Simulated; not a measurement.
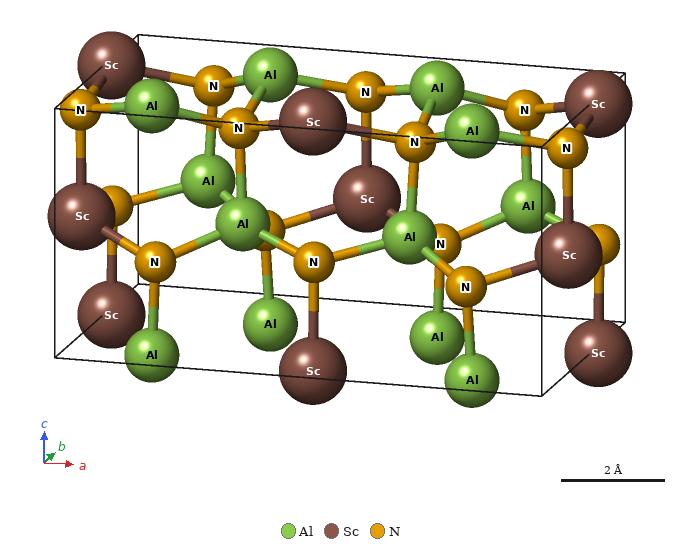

**Figure 1.** The input geometry (ball-and-stick view of the cell 2 times as large as that of the calculation, set on its symmetry axes, seen slightly off an axis). An atom can appear more than once, as a periodic image. Near neighbours in the periodic cell (some may lie outside the picture): Al has 4 N at 1.90 to 1.93 Å; Sc has 4 N at 2.10 to 2.17 Å; N has 3 Al at 1.90 Å and 1 Sc at 2.10 Å; N has 2 Al at 1.93 Å and 2 Sc at 2.12 to 2.17 Å.

# Single-point calculation, with input and output: ScAl2N3

The run: single-point calculation of ScAl2N3 (Cmc2₁, 12 atoms in the cell). Method and program: DFT, PBE, plane waves, PAW, spin-polarised.

The structure was made by swapping elements on the sites of another compound; it need not be a known phase. Some settings of this run were made unusual or wrong on purpose.

Input
```yaml
crystal:
  lattice:
    - [4.9383324416, -2.8402854886, 0.0]
    - [4.9383324416, 2.8402854886, 0.0]
    - [0.0, 0.0, 5.02158809]
  atoms:
    - { symbol: Al, position: [0.0067541035, 0.3356862303, 0.9887047968] }
    - { symbol: Al, position: [0.6643137697, 0.9932458965, 0.9887047968] }
    - { symbol: Al, position: [0.9932458965, 0.6643137697, 0.4887047968] }
    - { symbol: Al, position: [0.3356862303, 0.0067541035, 0.4887047968] }
    - { symbol: Sc, position: [0.3223234425, 0.6776765575, 0.9723605916] }
    - { symbol: Sc, position: [0.6776765575, 0.3223234425, 0.4723605916] }
    - { symbol: "N", position: [0.0293445066, 0.3324798313, 0.367245713] }
    - { symbol: "N", position: [0.6675201687, 0.9706554934, 0.367245713] }
    - { symbol: "N", position: [0.9706554934, 0.6675201687, 0.867245713] }
    - { symbol: "N", position: [0.3324798313, 0.0293445066, 0.867245713] }
    - { symbol: "N", position: [0.3091304088, 0.6908695912, 0.4037383584] }
    - { symbol: "N", position: [0.6908695912, 0.3091304088, 0.9037383584] }
basis:
  ecutwfc: 420
kpoints:
  mp_grid: { grid: [6, 6, 6] }
hamiltonian:
  xc: pbe
scf:
  occupations: { method: gaussian, width: 0.02 }
  max_iter: 80
output:
  forces: true
  eigenvalues: true
  stress: true
magnetization:
  spin_polarized: true
  initial_magnetization: 1
```

Run on 2 threads of Intel Xeon @ 2.50GHz (Skylake/Cascade Lake), 189 GiB of memory available, shared host.

Run as:
```bash
dft run input.yaml --threads 2 --pin off --max-ram 5120MiB --backend cpu --events-out ev --progress --plain --runs-dir out
```

The program's output
```
Engine: dft, x86_64-unknown-linux-gnu
Pseudopotentials: kind: paw
Pseudopotential: Al, paw, valence charge 3, recommended cutoff 420 eV (normal), Al.paw
Pseudopotential: Sc, paw, valence charge 11, recommended cutoff 420 eV (normal), Sc.paw
Pseudopotential: N, paw, valence charge 5, recommended cutoff 420 eV (normal), N.paw
Functional definition: PBE
  parameter kappa = 0.804
  parameter beta = 0.06672455060314922
  exchange = pbe_x(kappa = kappa, mu = beta*pi^2/3)
  correlation = pbe_c(beta = beta)
Crystal: 12 atoms, lattice volume = 140.868 Å³
Basis set: ecut = 420 eV, 2789 PW (Γ), exchange–correlation on 80×80×72 points (8 copies of the dense FFT grid, shifted against one another)
Bands: 45, of which v1, the nominal top of the filled ones, is band 32 counted from 1 (31 counted from 0)
Symmetry: 4 space group operations
Space group: Cmc21 (ITA 36), of the structure as read, at distance tolerance 5.2e-5 Å
Magnetic group: BNS 36.172 (UNI 270), of the structure as read, at distance tolerance 5.2e-5 Å
k-points: 52 of 216 (time reversal used)
Non-local potential: Al, projectors of the file, l = 0: 2, l = 1: 2, l = 2: 1
Non-local potential: Sc, projectors of the file, l = 0: 3, l = 1: 2, l = 2: 3, l = 3: 1
Non-local potential: N, projectors of the file, l = 0: 2, l = 1: 2, l = 2: 1
PAW form: soft (Blöchl's): semilocal exchange-correlation on the pseudo side does not see the compensation charge
PAW one-centre angular grid: Al, 110 points (default); XC on 64 Gauss nodes
PAW one-centre angular grid: Sc, 590 points (default); XC on 64 Gauss nodes
PAW one-centre angular grid: N, 110 points (default); XC on 64 Gauss nodes
Initial density: superposition of atomic densities (chi_scale 0.1, normalization cell, long waves kept (reshape's long-wave potential 0.04 eV rms))
Starting moments: Σ|m| = 1 μB on 12 of 12 sites
Initial wavefunctions: pseudopotential atomic-orbital guess
Functional: x = pbe(κ = 0.804, μ = 0.2195149727645171), c = pbe(β = 0.06672455060314922)
SCF iter   1: F=—  HF=-8703.175986 eV  |F-HF|=—  |Δ(HF+E_count)|=         —  Δρ=4.46e-2 (↑4.46e-2 ↓4.04e-2)  dr2=1.92e1  dr2_m=2.77e-2  M=1.000 μB ∫|m|=1.000 μB  β_m=0.30  ethr=3.10e-3  ⟨swp⟩=6.6  Hψ=20248  notcnv=0  defer=7
Mixer restart at iter 1: flushing history
preconditioner: auto → Kerker (q_TF=auto, 2.392 Å⁻¹)  [metal: Δε(μ)=0.014 eV  Ē_g=9.805 eV  σ=0.020 eV  W_gap=0.34  n_scr=26 (ndim 8)  ℏωp=21.7 eV  f_vac=0.000  D(μ)=6.85/eV (n_scr^D=70)]
spin=Collinear: Kerker preconditioning applied to the charge; magnetization (m = ρ↑ − ρ↓) channel mixes plain (no charge-response kernel on spin).
SCF iter   2: F=—  HF=-8722.402739 eV  |F-HF|=—  |Δ(HF+E_count)|=         —  Δρ=3.40e-2 (↑2.71e-2 ↓3.40e-2)  dr2=9.17e0  dr2_m=4.19e-2  M=0.000 μB ∫|m|=0.049 μB  β_m=0.30  ethr=3.10e-3  ⟨swp⟩=2.8  Hψ=8588  notcnv=0  defer=574
Mixer restart at iter 2: flushing history
preconditioner: auto → Resta (q_TF=auto, 2.392 Å⁻¹)  ε∞=5.8  [insulator: Δε(μ)=1.488 eV  Ē_g=9.850 eV  σ=0.020 eV  W_gap=1.00  n_scr=26 (ndim 8)  ℏωp=21.7 eV  f_vac=0.000  D(μ)=0.00/eV (n_scr^D=0)  ε∞_Penn≈5.8]
spin=Collinear: Resta preconditioning applied to the charge; magnetization (m = ρ↑ − ρ↓) channel mixes plain (no charge-response kernel on spin).
SCF iter   3: F=—  HF=-8732.334147 eV  |F-HF|=—  |Δ(HF+E_count)|=    9.93e0  Δρ=2.40e-2 (↑2.00e-2 ↓2.40e-2)  dr2=4.19e0  dr2_m=2.10e-2  M=0.000 μB ∫|m|=0.041 μB  β_m=0.61  ethr=3.10e-3  ⟨swp⟩=2.0  Hψ=7330  notcnv=0  defer=574
SCF iter   4: F=—  HF=-8742.820661 eV  |F-HF|=—  |Δ(HF+E_count)|=    1.05e1  Δρ=8.36e-3 (↑8.36e-3 ↓8.15e-3)  dr2=3.05e-1  dr2_m=2.99e-4  M=0.000 μB ∫|m|=0.011 μB  β_m=0.77  ethr=3.10e-3  ⟨swp⟩=2.6  Hψ=8867  notcnv=0  defer=620
SCF iter   5: F=—  HF=-8742.958680 eV  |F-HF|=—  |Δ(HF+E_count)|=   1.38e-1  Δρ=2.22e-3 (↑2.22e-3 ↓2.22e-3)  dr2=4.24e-2  dr2_m=2.25e-6  M=0.000 μB ∫|m|=0.002 μB  β_m=0.81  ethr=4.76e-4  ⟨swp⟩=2.9  Hψ=7348  notcnv=0  defer=620
SCF iter   6: F=—  HF=-8742.956418 eV  |F-HF|=—  |Δ(HF+E_count)|=   2.26e-3  Δρ=8.29e-4 (↑7.90e-4 ↓8.29e-4)  dr2=3.54e-3  dr2_m=1.78e-6  M=0.000 μB ∫|m|=0.001 μB  β_m=0.83  ethr=6.63e-5  ⟨swp⟩=2.8  Hψ=8020  notcnv=0  defer=620
SCF iter   7: F=—  HF=-8742.964128 eV  |F-HF|=—  |Δ(HF+E_count)|=   7.71e-3  Δρ=2.78e-4 (↑2.78e-4 ↓2.78e-4)  dr2=6.45e-4  dr2_m=8.17e-9  M=0.000 μB ∫|m|=0.000 μB  β_m=0.92  ethr=5.53e-6  ⟨swp⟩=2.0  Hψ=7690  notcnv=0  defer=620
SCF iter   8: F=—  HF=-8742.964409 eV  |F-HF|=—  |Δ(HF+E_count)|=   2.81e-4  Δρ=5.46e-5 (↑5.32e-5 ↓5.46e-5)  dr2=1.52e-5  dr2_m=1.44e-8  M=0.000 μB ∫|m|=0.000 μB  β_m=0.96  ethr=1.01e-6  ⟨swp⟩=2.0  Hψ=8531  notcnv=0  defer=620
SCF iter   9: F=—  HF=-8742.964784 eV  |F-HF|=—  |Δ(HF+E_count)|=   3.75e-4  Δρ=2.86e-5 (↑2.86e-5 ↓2.82e-5)  dr2=3.80e-6  dr2_m=2.02e-10  M=0.000 μB ∫|m|=0.000 μB  β_m=0.88  ethr=2.38e-8  ⟨swp⟩=2.0  Hψ=7644  notcnv=0  defer=620
SCF iter  10: F=—  HF=-8742.964785 eV  |F-HF|=—  |Δ(HF+E_count)|=   1.44e-6  Δρ=8.16e-6 (↑8.16e-6 ↓8.07e-6)  dr2=4.84e-7  dr2_m=1.27e-10  M=0.000 μB ∫|m|=0.000 μB  β_m=0.91  ethr=5.93e-9  ⟨swp⟩=2.0  Hψ=6876  notcnv=0  defer=620
SCF iter  11: F=—  HF=-8742.964786 eV  |F-HF|=—  |Δ(HF+E_count)|=   3.69e-7  Δρ=1.37e-6 (↑1.37e-6 ↓1.33e-6)  dr2=1.11e-8  dr2_m=7.10e-12  M=0.000 μB ∫|m|=0.000 μB  β_m=0.96  ethr=7.56e-10  ⟨swp⟩=2.0  Hψ=6659  notcnv=0  defer=620
SCF iter  12: F=-8742.964786 eV  HF=-8742.964786 eV  |F-HF|=8.19e-11  |Δ(HF+E_count)|=   1.13e-8  Δρ=3.06e-7 (↑3.03e-7 ↓3.06e-7)  dr2=3.93e-10  dr2_m=5.14e-14  M=0.000 μB ∫|m|=0.000 μB  ethr=1.74e-11  ⟨swp⟩=9.4  Hψ=20155  notcnv=0
SCF 1 converged in 12 iterations: F = -8742.964786 eV  dr2 = 3.93e-10
  greatest PAW one-centre occupation: 0.998 electrons in one spin orbital (limit 2), on the Sc atom at site 5 (counted from 0), in its partial waves of l = 0
```

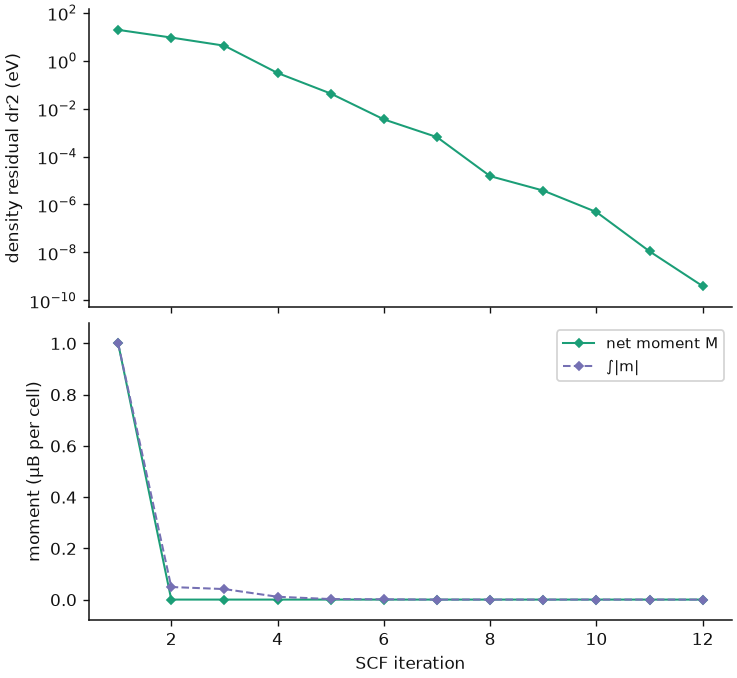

**Figure 2.** Convergence of the self-consistent field: density residual dr2 and magnetic moment against the SCF iteration. The residual falls at every step. The net moment goes from 1.0 to 0.0 μB per cell, and ∫|m| falls to zero.

```
WARN: the starting moments were not kept: the SCF closed with an absolute magnetisation of 3.0e-7 μB, where they sum to 1 μB in size (12 sites). That is at most 0.1 of that sum. Measured as dr2_m measures the in/out step, that magnetisation stands 8.2e-15 eV from none, at or under the dr2_threshold of 1.0e-7 eV: it is no larger than a step whose dr2_m would equal this threshold. The system may hold no moment; this SCF shows only that its start led to no more than that. To try another start: raise the starting moments (crystal.atoms[].spin, magnetization.per_species, magnetization.initial_magnetization, or on a non-collinear deck that types none of these the spinor_matrix: blocks that start its atoms; where the total moment is fixed, keep their sum and leave initial_magnetization as it is; typed ones take the place of any that the run laid by itself, positive ones on a crystal's lanthanoids without a Hubbard term where scf.initial_density.shell_occupations: [] is typed) or, if the notice of its spin-set hold's release reads "site moments contracting" or "site moments show no strong build", lengthen the hold (scf.mixing.spin_hold: { on: { confirm: 4 } }). Each may lead to a state that holds a moment. A second SCF, from the converged charge density, with the starting moments and any scf.initial_density.shell_occupations laid on it anew, would have followed, and was not run: the deck does not ask for one (magnetization.retry_lost_moments is false, the default). To let it run, set magnetization.retry_lost_moments: true and run the deck again, where that key's refused combinations let it; where memory then withholds it, that run's warning says so.
SCF converged after 12 iterations
Magnetization: 0.0000 μB (32.0000 up, 32.0000 down)
Absolute magnetization: 0.0000 μB (∫|ρ↑−ρ↓|, with the PAW one-centre terms)
Spin contamination: 0.0000 ħ² per cell (⟨S²⟩ above its minimum at these occupations)
Per-site moments (μB) at R_I (Å): [(3.9015282083937906e-9, 0.7823350913061737), (3.901528152051643e-9, 0.782335091306174), (3.90152818964334e-9, 0.7823350913061741), (3.901528142974991e-9, 0.7823350913061737), (2.7967681753906876e-9, 0.8664646748967261), (2.7967680482458004e-9, 0.8664646748967261), (-3.2777849479607034e-8, 0.7823350913061741), (-3.2777849483396196e-8, 0.7823350913061737), (-3.277784943325889e-8, 0.7823350913061737), (-3.277784950631054e-8, 0.782335091306174), (5.058454153669061e-9, 0.7952937950477825), (5.058454136569804e-9, 0.7952937950477824)]
Free energy (F): -8742.964786 eV
Harris-Foulkes:  -8742.964786 eV  (|F-HF|=8.19e-11)
Internal energy: -8742.964786 eV  (E = F + TS)
E sigma→0 (E₀):  -8742.964786 eV
Fermi energy:    9.158037 eV
--- Per-component energies (eV) ---
  E_band       = -239.887694
  E_kinetic    = 1422.341053
  E_local      = -3162.830014  (includes V_loc(G=0)·N_el)
  E_nonlocal   = 472.484006
  E_hartree    = 1117.279823
  E_xc         = -738.986189
  E_vxc        = -846.629579  (∫ρ·V_xc dr)
  E_paw        = -4543.589475  (= ΣΔE_a)
  E_vpaw       = -359.813263  (= ΣTr[D̂ρ^β])
  E_aug_tail   = 0.000606  (compensation charges beyond the density's cutoff)
  E_ewald      = -3309.664597
  E_smearing   = -0.000000  (= −TS)
  E_closure    = 0.000000  (closes the sum)
  Σ components = -8742.964786   (vs F -8742.964786, Δ=0.00e0)
--- Forces (eV/Å), atoms counted from 1 ---
  atom   1  Al    -0.00239382    -0.00013634    -0.00198359
  atom   2  Al     0.00239382    -0.00013634    -0.00198359
  atom   3  Al     0.00239382     0.00013634    -0.00198359
  atom   4  Al    -0.00239382     0.00013634    -0.00198359
  atom   5  Sc     0.00000000     0.00512640    -0.00761915
  atom   6  Sc     0.00000000    -0.00512640    -0.00761915
  atom   7  N      0.00190494    -0.00098816     0.00283687
  atom   8  N     -0.00190494    -0.00098816     0.00283687
  atom   9  N     -0.00190494     0.00098816     0.00283687
  atom  10  N      0.00190494     0.00098816     0.00283687
  atom  11  N      0.00000000     0.00200771     0.00587333
  atom  12  N      0.00000000    -0.00200771     0.00587333
  max |Σ_I F_I| component: 7.85e-5 eV/Å
--- Stress (GPa, compression-positive) ---
       -0.002315       0.000000       0.000000
        0.000000       0.001311       0.000000
        0.000000       0.000000       0.008967
  P = ⅓ Tr σ = 0.0027 GPa (0.027 kbar)
--- Band table (eV; the first three rows and the last of 104) ---
  k-point 0 ↑: bands = ["-39.7602", "-39.7329", "-18.5527", "-18.5136", "-18.4803", "-18.4517", "-18.4168", "-18.3844", "-6.5814", "-4.7927", "-4.6725", "-4.6149", "-4.4352", "-4.4131", "2.8149", "3.5692", "3.5773", "3.8599", "3.9828", "5.1930", "5.6038", "5.7345", "5.7723", "5.8646", "5.9892", "6.5905", "6.7381", "6.7944", "6.9185", "6.9424", "6.9748", "7.6284", "10.6522", "11.1782", "11.7763", "12.1438", "12.1692", "12.4902", "12.7015", "12.8394", "13.1290", "13.4404", "13.7774", "14.8393", "16.0984"]
  k-point 1 ↑: bands = ["-39.7583", "-39.7347", "-18.5580", "-18.5227", "-18.4783", "-18.4535", "-18.4084", "-18.3819", "-6.4809", "-4.9348", "-4.6581", "-4.6080", "-4.4130", "-4.3847", "3.0489", "3.2032", "3.2418", "4.0486", "4.0586", "5.4036", "5.5222", "5.5657", "5.7919", "5.8927", "5.9777", "6.6063", "6.7597", "6.8042", "6.8120", "6.9074", "6.9101", "7.5195", "10.9243", "11.3639", "12.0410", "12.2261", "12.3218", "12.6770", "12.7456", "12.9911", "13.2721", "13.3428", "13.8135", "14.9110", "15.9784"]
  k-point 2 ↑: bands = ["-39.7533", "-39.7397", "-18.5644", "-18.5426", "-18.4729", "-18.4585", "-18.3923", "-18.3786", "-6.1962", "-5.3119", "-4.6260", "-4.5968", "-4.3499", "-4.3289", "2.7797", "2.7971", "3.6520", "4.2550", "4.3041", "5.0567", "5.0909", "5.0958", "5.5605", "5.9666", "6.4457", "6.6173", "6.6977", "6.8156", "6.8951", "6.9187", "6.9954", "7.4213", "11.5448", "11.7731", "12.2779", "12.3007", "12.6443", "12.7688", "12.9822", "13.0955", "13.1486", "13.6473", "14.2349", "15.1100", "15.5021"]
  k-point 51 ↓: bands = ["-39.7465", "-39.7465", "-18.5601", "-18.5601", "-18.4678", "-18.4678", "-18.3809", "-18.3809", "-5.3536", "-5.3536", "-4.9058", "-4.9058", "-4.5065", "-4.5065", "2.8124", "2.8124", "3.5134", "3.5134", "4.7146", "4.7146", "5.7217", "5.7217", "6.1423", "6.1423", "6.1554", "6.1554", "6.4222", "6.4222", "7.0133", "7.0133", "7.2483", "7.2483", "11.6622", "11.6622", "12.4402", "12.4402", "12.7005", "12.7005", "12.8243", "12.8243", "13.7636", "13.7636", "15.5274", "15.5274", "15.6137"]
```

Outcome

```csv
quantity,value
outcome,converged
space group (tolerance 0.01 Å),Cmc2₁ (36)
electrons treated,64
free energy,−8742.9648 eV
Fermi energy,9.158 eV
gap on the k-point mesh,2.99 eV
net moment of the cell,0.00 μB
integrated absolute moment,0.00 μB
pressure,0.00 GPa
largest force (length of the vector),0.009 eV/Å
wall time,1.7 min (CPU time 3.2 min)
peak memory,0.76 GiB
```

Notes

A setting was made wrong on purpose: a spin that needn't suit the system (`magnetization`). It hardly changed the energy here: the run converged to that of the sound run within 1 meV per atom. Warnings of the run: starting moments were lost or changed.
